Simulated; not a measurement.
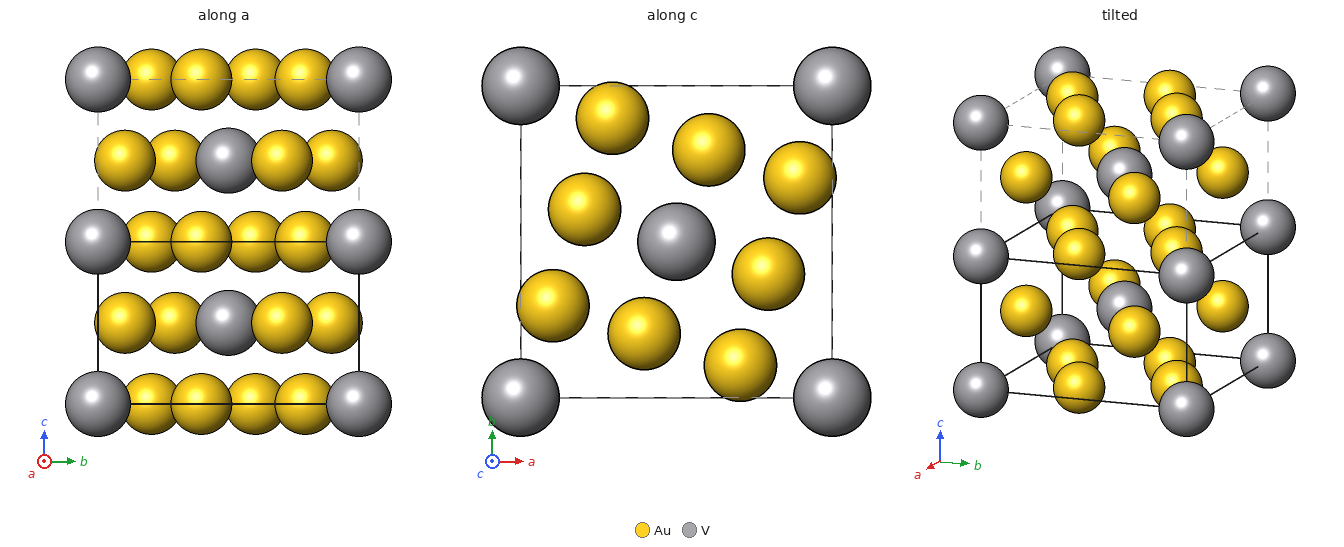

A spheres-only rendering, viewed along the a axis, along the c axis and slightly off an axis. The solid frame is a single conventional unit cell within a 1×1×2 block. Cell: a = 6.401 Å, b = 6.401 Å, c = 3.979 Å, α = 90.00°, β = 90.00°, γ = 90.00°.

Explain the picture.

The solid is VAu$_{4}$. The symmetry is that of I4/m (No. 87), on a body-centred tetragonal lattice. Content of the cell: 2 V, 8 Au (Z = 2). The coordination shell of Au holds nine Au and three V in a cuboctahedral arrangement (about 2.8 to 2.9 Å to Au, 2.8 Å to V). The coordination shell of V holds twelve Au in a cuboctahedral arrangement at about 2.8 Å.

Provenance: a structure listed in the Materials Project. The geometry was optimised with DFT PBEsol, scalar-relativistic, plane waves, PAW.

Cost: the PBEsol cell relaxation behind this (5 atoms in its input) took 6 min (wall time) on 4 threads of Intel Xeon at 2.5 GHz (Skylake/Cascade Lake), with a peak memory of 0.85 GiB. The host was shared, so the time is rough. The program was a development build.
